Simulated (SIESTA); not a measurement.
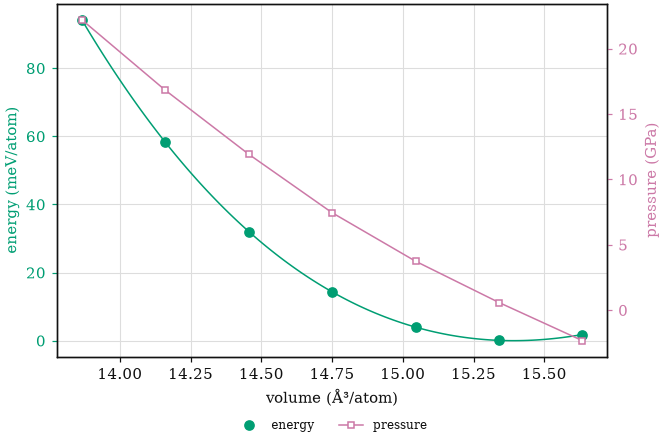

The figure shows the energy and pressure against volume for Pd, space group Fm-3m (No. 225).

Cell as given: a = 2.753 Å, b = 2.753 Å, c = 2.753 Å, α = 60.00°, β = 60.00°, γ = 60.00°; 1 atom.

How it was computed, with SIESTA 5.4.2: DFT in numerical atomic orbitals with pseudopotentials, no spin polarisation; energies at scaled volumes of the given cell, shape and fractions fixed, counted from the fit's minimum, third-order Birch-Murnaghan fit. Level: PBE.

k mesh 12×12×12; occupations Fermi–Dirac; smearing width 0.05 eV; potentials PseudoDojo 0.4 standard, converted to PSML, two zetas on semicore shells; program settings basis DZP, mesh cutoff 800 Ry.

How stiff is the solid, and where is its volume at rest?

A third-order Birch–Murnaghan fit gives V0 = 15.39 Å³/atom, B0 = 155 GPa and B′ = 6.2.

Read off the course of the pressure.

It falls from 22.22 GPa at volume 13.865 Å³/atom to −2.34 GPa at 15.635 Å³/atom, and changes sign near 15.40 Å³/atom.

Keep in mind: mulliken charges mean little with such far-reaching orbitals.

The computed values:

```csv
volume (Å³/atom),energy (meV/atom),pressure (GPa)
13.865,94.18,22.22
14.160,58.46,16.83
14.455,31.96,11.93
14.750,14.22,7.45
15.045,4.07,3.74
15.340,0.10,0.58
15.635,1.78,-2.34
```

Cost: the PBE equation of state behind this needed 4.9 min (wall time) on one thread of Arm Neoverse V1. The host was shared, so the time is rough.
